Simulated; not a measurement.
Run report: MgSi₂₄, geometry relaxation (part 2 of 2)

Continued. System: MgSi₂₄ (slab, 25 atoms in the cell). Method: DFT LDA, scalar-relativistic, plane waves, PAW, PAW set soft_1, no spin polarisation; cutoff 420 eV, 6×6×1 k-mesh, Gaussian smearing of 0.05 eV. The structure derives from a Materials Project entry. The input holds or restrains some coordinates.

## Output, continued
```
  k-point 0: bands = ["-75.9332", "-43.3796", "-43.3758", "-43.3331", "-11.5321", "-10.7411", "-9.7666", "-9.3115", "-9.2967", "-9.2931", "-8.5986", "-8.5681", "-8.5602", "-7.6430", "-7.5145", "-7.5126", "-7.3722", "-7.3686", "-7.3454", "-6.6583", "-6.6477", "-6.6353", "-5.7837", "-5.7644", "-5.7633", "-5.6568", "-3.6106", "-3.2922", "-3.2895", "-3.2718", "-2.4016", "-2.3958", "-2.3794", "-2.0402", "-1.9877", "-1.9529", "-1.7903", "-1.7809", "-1.7697", "-1.6481", "-1.0904", "-1.0887", "-1.0864", "-0.8461", "-0.8425", "-0.5496", "-0.4810", "-0.4786", "-0.2730", "-0.2674", "0.1169", "0.3840", "0.3909", "0.3947", "0.4571", "0.4762", "1.0421", "1.0578", "1.0711", "1.2898", "1.6861", "1.7650", "1.7867", "1.8164", "2.0926", "2.1395", "2.3639", "2.6789", "2.8128", "2.9108", "2.9214", "2.9313", "3.0401", "3.3607", "3.5215", "3.6343", "3.6885", "3.6890"]
  k-point 1: bands = ["-75.9332", "-43.3796", "-43.3758", "-43.3331", "-11.4496", "-10.6587", "-9.6886", "-9.6567", "-9.3551", "-9.3419", "-8.8920", "-8.6248", "-8.5949", "-7.8559", "-7.5873", "-7.5252", "-7.2939", "-7.2896", "-7.0238", "-6.5063", "-6.4982", "-6.1673", "-5.6398", "-5.6050", "-5.5914", "-5.2318", "-3.6396", "-3.4677", "-3.3790", "-3.3538", "-2.7176", "-2.7007", "-2.3301", "-2.3146", "-2.2756", "-1.9603", "-1.8604", "-1.8353", "-1.7109", "-1.6539", "-1.5073", "-1.4831", "-1.4496", "-1.0263", "-1.0066", "-0.9250", "-0.5195", "-0.4340", "-0.4302", "-0.4130", "-0.2053", "0.1986", "0.2335", "0.4475", "0.5209", "0.5543", "1.1757", "1.3045", "1.6512", "1.6613", "1.7479", "2.0960", "2.1986", "2.2555", "2.3635", "2.4799", "2.6153", "2.8456", "2.9685", "3.1423", "3.1945", "3.2091", "3.2718", "3.4338", "3.4812", "3.6443", "3.8057", "3.8338"]
  k-point 2: bands = ["-75.9332", "-43.3796", "-43.3758", "-43.3331", "-11.2042", "-10.4150", "-10.2645", "-9.4952", "-9.4389", "-9.4255", "-9.4150", "-8.6933", "-8.6609", "-8.4708", "-7.6415", "-7.6019", "-7.0610", "-7.0368", "-6.2157", "-6.1865", "-6.1737", "-5.5306", "-5.2649", "-5.2592", "-5.1787", "-4.1787", "-3.8511", "-3.7245", "-3.7212", "-3.5003", "-3.1204", "-3.0966", "-2.9499", "-2.9053", "-2.7265", "-2.2213", "-2.1792", "-2.1598", "-2.1147", "-1.9951", "-1.7874", "-1.7536", "-1.6337", "-1.5098", "-1.3892", "-1.2526", "-0.8231", "-0.7956", "-0.3189", "-0.2553", "-0.1240", "-0.1132", "0.2421", "0.5281", "0.5902", "0.6379", "1.0508", "1.4566", "1.8767", "2.0853", "2.3195", "2.5160", "2.8038", "2.8534", "2.9072", "2.9235", "3.0088", "3.0498", "3.2207", "3.4738", "3.5995", "3.6724", "3.7435", "3.7779", "3.8771", "3.9883", "4.1188", "4.2417"]
  k-point 19: bands = ["-75.9332", "-43.3796", "-43.3758", "-43.3331", "-10.8227", "-10.7837", "-10.0471", "-9.9782", "-9.4715", "-9.4646", "-9.0505", "-8.9971", "-8.7091", "-8.6978", "-7.6688", "-7.6441", "-6.9228", "-6.8858", "-6.0328", "-6.0072", "-5.6214", "-5.5476", "-5.0700", "-5.0609", "-4.1388", "-4.0921", "-3.9601", "-3.9555", "-3.6966", "-3.5690", "-3.3062", "-3.2937", "-3.1472", "-3.1265", "-2.9501", "-2.9372", "-2.5408", "-2.5047", "-2.4886", "-2.2339", "-1.8320", "-1.7687", "-1.7426", "-1.7126", "-1.2847", "-1.2150", "-1.1615", "-0.5268", "-0.4899", "-0.2401", "-0.1512", "0.1260", "0.3874", "0.4562", "0.6090", "0.6759", "0.7628", "1.6817", "1.8190", "2.2521", "2.3225", "2.4093", "2.5434", "2.7314", "2.9419", "3.1232", "3.2130", "3.2575", "3.6829", "3.9662", "4.1067", "4.1741", "4.2697", "4.3012", "4.3774", "4.4609", "4.5069", "4.5893"]
--- Relaxed structure (3 steps of the walk, 3 accepted, 0 SCFs on fresh bases) ---
  F+E_penalty+E_count = -16498.11332892 eV   max|allowed force component| = 2.211e-3 eV/Å
  atoms:
    - { symbol: Si, position: [0.33333333330000003, 0.16666666670000002, 0.1781540742] }
    - { symbol: Si, position: [0.33333333330000003, 0.6666666667000001, 0.1781540742] }
    - { symbol: Si, position: [0.8333333333000001, 0.16666666670000002, 0.1781540742] }
    - { symbol: Si, position: [0.8333333333000001, 0.6666666667000001, 0.1781540742] }
    - { symbol: Si, position: [0.1666666667, 0.3333333333, 0.2134654946] }
    - { symbol: Si, position: [0.16666666670000005, 0.8333333333000001, 0.2134654946] }
    - { symbol: Si, position: [0.6666666667, 0.3333333333, 0.2134654946] }
    - { symbol: Si, position: [0.6666666667000001, 0.8333333333000001, 0.2134654946] }
    - { symbol: Si, position: [0.1666666667, 0.3333333333, 0.318198629] }
    - { symbol: Si, position: [0.16666666670000005, 0.8333333333000001, 0.318198629] }
    - { symbol: Si, position: [0.6666666667, 0.3333333333, 0.318198629] }
    - { symbol: Si, position: [0.6666666667000001, 0.8333333333000001, 0.318198629] }
    - { symbol: Si, position: [0.33333333330000003, 0.16666666670000002, 0.3520754171] }
    - { symbol: Si, position: [0.33333333330000003, 0.6666666667000001, 0.3520754171] }
    - { symbol: Si, position: [0.8333333333000001, 0.16666666670000002, 0.3520754171] }
    - { symbol: Si, position: [0.8333333333000001, 0.6666666667000001, 0.3520754171] }
    - { symbol: Si, position: [0.33333333330000003, 0.16666666670000002, 0.45807668459999995] }
    - { symbol: Si, position: [0.33333333330000003, 0.6666666667000001, 0.45807668459999995] }
    - { symbol: Si, position: [0.8333333333000001, 0.16666666670000002, 0.45807668459999995] }
    - { symbol: Si, position: [0.8333333333000001, 0.6666666667000001, 0.45807668459999995] }
    - { symbol: Si, position: [0.1666666667, 0.3333333333, 0.4878070366] }
    - { symbol: Si, position: [0.16666666670000005, 0.8333333333000001, 0.4878070366] }
    - { symbol: Si, position: [0.6666666667, 0.3333333333, 0.4878070366] }
    - { symbol: Si, position: [0.6666666667000001, 0.8333333333000001, 0.4878070366] }
    - { symbol: Mg, position: [0.16666666670000002, 0.4166666667000001, 0.5972880537230575] }
```

## Trajectory as extended XYZ (Å, eV, eV/Å), 3 frames, from step=1 to step=3
```
25
Lattice="7.6034 0.0000 0.0000 -3.8017 6.5847 0.0000 0.0000 0.0000 22.4525" Properties=species:S:1:pos:R:3:forces:R:3 step=1 energy=-16498.11177
Si    1.9008    1.0975    4.0000    0.0104  -0.0205   0.5621
Si    0.0000    4.3898    4.0000    0.0126   0.0210   0.6217
Si    5.7025    1.0975    4.0000   -0.0044  -0.0330   0.5773
Si    3.8017    4.3898    4.0000   -0.0153   0.0369   0.3395
Si    0.0000    2.1949    4.7928    0.0122  -0.0087  -0.7680
Si   -1.9008    5.4873    4.7928   -0.0454  -0.0132  -0.6930
Si    3.8017    2.1949    4.7928   -0.0062   0.0476  -0.7147
Si    1.9008    5.4873    4.7928    0.0459  -0.0209  -0.6465
Si    0.0000    2.1949    7.1443    0.0037  -0.0007   0.1284
Si   -1.9008    5.4873    7.1443    0.0183   0.0189   0.1636
Si    3.8017    2.1949    7.1443   -0.0035  -0.0013   0.1702
Si    1.9008    5.4873    7.1443   -0.0371   0.0200   0.1529
Si    1.9008    1.0975    7.9050    0.0306  -0.0298  -0.0166
Si    0.0000    4.3898    7.9050    0.0073   0.0257   0.0257
Si    5.7025    1.0975    7.9050   -0.0304  -0.0329  -0.0121
Si    3.8017    4.3898    7.9050   -0.0105  -0.0013  -0.0823
Si    1.9008    1.0975   10.2850    0.2096  -0.0921  -0.1363
Si    0.0000    4.3898   10.2850   -0.0058   0.2426  -0.2983
Si    5.7025    1.0975   10.2850   -0.2188  -0.0963  -0.1859
Si    3.8017    4.3898   10.2850   -0.0121  -0.0080  -0.1312
Si    0.0000    2.1949   10.9525    0.0830  -0.1294   0.0641
Si   -1.9008    5.4873   10.9525    0.0643  -0.1061   0.3915
Si    3.8017    2.1949   10.9525    0.0491   0.0076   0.3002
Si    1.9008    5.4873   10.9525   -0.0227  -0.0363   0.2962
Mg   -0.3168    2.7436   13.4389   -0.1348   0.2105  -0.1098
25
Lattice="7.6034 0.0000 0.0000 -3.8017 6.5847 0.0000 0.0000 0.0000 22.4525" Properties=species:S:1:pos:R:3:forces:R:3 step=2 energy=-16498.11309
Si    1.9008    1.0975    4.0000    0.0104  -0.0205   0.5626
Si    0.0000    4.3898    4.0000    0.0126   0.0208   0.6228
Si    5.7025    1.0975    4.0000   -0.0046  -0.0330   0.5779
Si    3.8017    4.3898    4.0000   -0.0155   0.0372   0.3394
Si    0.0000    2.1949    4.7928    0.0127  -0.0088  -0.7691
Si   -1.9008    5.4873    4.7928   -0.0456  -0.0129  -0.6939
Si    3.8017    2.1949    4.7928   -0.0065   0.0476  -0.7153
Si    1.9008    5.4873    4.7928    0.0462  -0.0210  -0.6478
Si    0.0000    2.1949    7.1443    0.0038  -0.0002   0.1285
Si   -1.9008    5.4873    7.1443    0.0189   0.0187   0.1636
Si    3.8017    2.1949    7.1443   -0.0034  -0.0012   0.1703
Si    1.9008    5.4873    7.1443   -0.0375   0.0198   0.1528
Si    1.9008    1.0975    7.9050    0.0307  -0.0299  -0.0155
Si    0.0000    4.3898    7.9050    0.0073   0.0252   0.0258
Si    5.7025    1.0975    7.9050   -0.0305  -0.0329  -0.0115
Si    3.8017    4.3898    7.9050   -0.0107  -0.0016  -0.0817
Si    1.9008    1.0975   10.2850    0.2127  -0.0924  -0.1396
Si    0.0000    4.3898   10.2850   -0.0061   0.2468  -0.3049
Si    5.7025    1.0975   10.2850   -0.2226  -0.0968  -0.1904
Si    3.8017    4.3898   10.2850   -0.0124  -0.0090  -0.1342
Si    0.0000    2.1949   10.9525    0.0937  -0.1472   0.0028
Si   -1.9008    5.4873   10.9525    0.0655  -0.1095   0.3972
Si    3.8017    2.1949   10.9525    0.0503   0.0086   0.3042
Si    1.9008    5.4873   10.9525   -0.0228  -0.0380   0.3004
Mg   -0.3168    2.7436   13.4221   -0.1465   0.2303  -0.0444
25
Lattice="7.6034 0.0000 0.0000 -3.8017 6.5847 0.0000 0.0000 0.0000 22.4525" Properties=species:S:1:pos:R:3:forces:R:3 step=3 energy=-16498.11333
Si    1.9008    1.0975    4.0000    0.0104  -0.0205   0.5630
Si    0.0000    4.3898    4.0000    0.0124   0.0207   0.6232
Si    5.7025    1.0975    4.0000   -0.0047  -0.0328   0.5783
Si    3.8017    4.3898    4.0000   -0.0155   0.0373   0.3390
Si    0.0000    2.1949    4.7928    0.0127  -0.0088  -0.7699
Si   -1.9008    5.4873    4.7928   -0.0459  -0.0131  -0.6945
Si    3.8017    2.1949    4.7928   -0.0065   0.0480  -0.7157
Si    1.9008    5.4873    4.7928    0.0465  -0.0213  -0.6486
Si    0.0000    2.1949    7.1443    0.0038  -0.0001   0.1286
Si   -1.9008    5.4873    7.1443    0.0193   0.0187   0.1637
Si    3.8017    2.1949    7.1443   -0.0033  -0.0012   0.1703
Si    1.9008    5.4873    7.1443   -0.0379   0.0198   0.1528
Si    1.9008    1.0975    7.9050    0.0307  -0.0301  -0.0147
Si    0.0000    4.3898    7.9050    0.0074   0.0249   0.0258
Si    5.7025    1.0975    7.9050   -0.0305  -0.0330  -0.0112
Si    3.8017    4.3898    7.9050   -0.0109  -0.0015  -0.0814
Si    1.9008    1.0975   10.2850    0.2144  -0.0928  -0.1418
Si    0.0000    4.3898   10.2850   -0.0062   0.2496  -0.3095
Si    5.7025    1.0975   10.2850   -0.2248  -0.0974  -0.1935
Si    3.8017    4.3898   10.2850   -0.0126  -0.0092  -0.1361
Si    0.0000    2.1949   10.9525    0.1014  -0.1601  -0.0411
Si   -1.9008    5.4873   10.9525    0.0661  -0.1118   0.4010
Si    3.8017    2.1949   10.9525    0.0511   0.0093   0.3068
Si    1.9008    5.4873   10.9525   -0.0226  -0.0390   0.3032
Mg   -0.3168    2.7436   13.4106   -0.1549   0.2443   0.0022
```

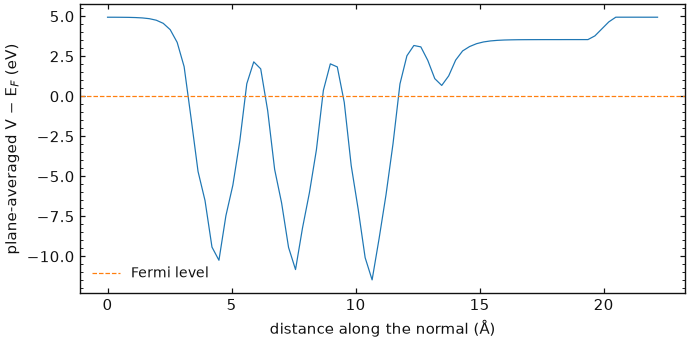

Plane average of the electrostatic potential energy of an electron across the cell, from the Fermi level. The vacuum level lies 3.54 eV above the Fermi level on the upper side and 4.94 eV on the lower.

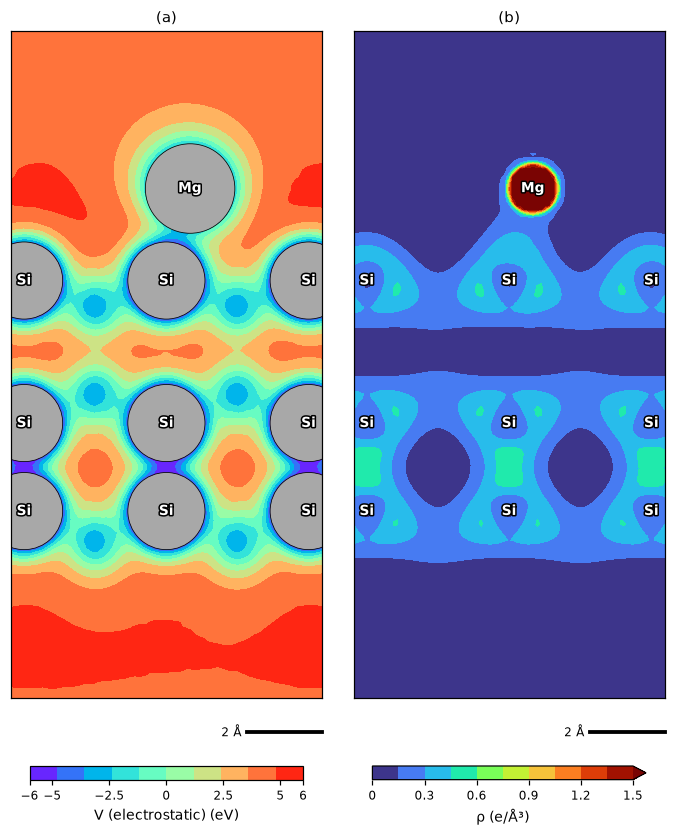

(a) electrostatic potential energy of an electron; (b) valence electron density on the (100) plane of the calculation cell, a cut from vacuum to vacuum. Grey discs, where drawn, cover atomic cores. The section cuts through Si and Mg sites. Mg–Si (2.54 Å): ρ is about 0.31 e/Å³ halfway, with its minimum of 0.27 e/Å³ about 1.1 Å from Mg. Si–Si (2.35 Å): ρ is about 0.53 e/Å³ halfway, a local maximum along the line. The density dies away to nearly zero in the vacuum. In a PAW calculation such maps are meaningful between the atoms, not at the nuclei.

This output came from the following input.

## Input
```yaml
crystal:
  lattice:
    - [7.6033702666, 0.0, 0.0]
    - [-3.8016851333, 6.5847118052, 0.0]
    - [0.0, 0.0, 22.4524755747]
  atoms:
    - { symbol: Si, position: [0.3333333333, 0.1666666667, 0.1781540742] }
    - { symbol: Si, position: [0.3333333333, 0.6666666667, 0.1781540742] }
    - { symbol: Si, position: [0.8333333333, 0.1666666667, 0.1781540742] }
    - { symbol: Si, position: [0.8333333333, 0.6666666667, 0.1781540742] }
    - { symbol: Si, position: [0.1666666667, 0.3333333333, 0.2134654946] }
    - { symbol: Si, position: [0.1666666667, 0.8333333333, 0.2134654946] }
    - { symbol: Si, position: [0.6666666667, 0.3333333333, 0.2134654946] }
    - { symbol: Si, position: [0.6666666667, 0.8333333333, 0.2134654946] }
    - { symbol: Si, position: [0.1666666667, 0.3333333333, 0.318198629] }
    - { symbol: Si, position: [0.1666666667, 0.8333333333, 0.318198629] }
    - { symbol: Si, position: [0.6666666667, 0.3333333333, 0.318198629] }
    - { symbol: Si, position: [0.6666666667, 0.8333333333, 0.318198629] }
    - { symbol: Si, position: [0.3333333333, 0.1666666667, 0.3520754171] }
    - { symbol: Si, position: [0.3333333333, 0.6666666667, 0.3520754171] }
    - { symbol: Si, position: [0.8333333333, 0.1666666667, 0.3520754171] }
    - { symbol: Si, position: [0.8333333333, 0.6666666667, 0.3520754171] }
    - { symbol: Si, position: [0.3333333333, 0.1666666667, 0.4580766846] }
    - { symbol: Si, position: [0.3333333333, 0.6666666667, 0.4580766846] }
    - { symbol: Si, position: [0.8333333333, 0.1666666667, 0.4580766846] }
    - { symbol: Si, position: [0.8333333333, 0.6666666667, 0.4580766846] }
    - { symbol: Si, position: [0.1666666667, 0.3333333333, 0.4878070366] }
    - { symbol: Si, position: [0.1666666667, 0.8333333333, 0.4878070366] }
    - { symbol: Si, position: [0.6666666667, 0.3333333333, 0.4878070366] }
    - { symbol: Si, position: [0.6666666667, 0.8333333333, 0.4878070366] }
    - { symbol: Mg, position: [0.1666666667, 0.4166666667, 0.5985496899] }
basis:
  ecutwfc: 420
kpoints:
  mp_grid: { grid: [6, 6, 1] }
hamiltonian:
  xc: lda
  pseudopotentials: { kind: paw, paw: { folder: soft_1 } }
scf:
  occupations: { method: gaussian, width: 0.05 }
output:
  forces: true
  eigenvalues: true
  write_density: true
  write_potential: true
  elf: true
  volumetric_format: npy
relax:
  adjacent_minimum: "off"
  f_tol: 0.025
  max_steps: 16
  constraints:
    - { sites: [0, 1, 2, 3, 4, 5, 6, 7, 8, 9, 10, 11, 12, 13, 14, 15, 16, 17, 18, 19, 20, 21, 22, 23] }
    - { sites: [24], fix: xy }
efield:
  axis: 3
  dipole_correction: true
  ramp_width: 0.04
```

Run as:
```bash
dft run input.yaml --threads 2 --pin off --max-ram 6144MiB --backend cpu --events-out ev --progress --plain --runs-dir out
```

## Key numbers

- outcome: converged under the restraints of the input
- electrons treated: 106
- free energy: −16498.1133 eV
- work function, top face: 3.54 eV
- work function, bottom face: 4.94 eV
- Fermi energy: 0.393 eV
- gap on the k-point mesh: none (metallic)
- final volume: 1124.11 Å³
- work function (upper face): 3.54 eV
- largest force (length of the vector) at the end, held atoms and coordinates included: 0.770 eV/Å
- hardware: 2 threads of Arm Neoverse N1, 98 GiB of memory available, shared host
- wall time: 11 min (CPU time 21 min)
- peak memory: 2.1 GiB

Notes on the run: the PAW datasets were made with another functional; the exchange-correlation potential is rough where the density is thin.
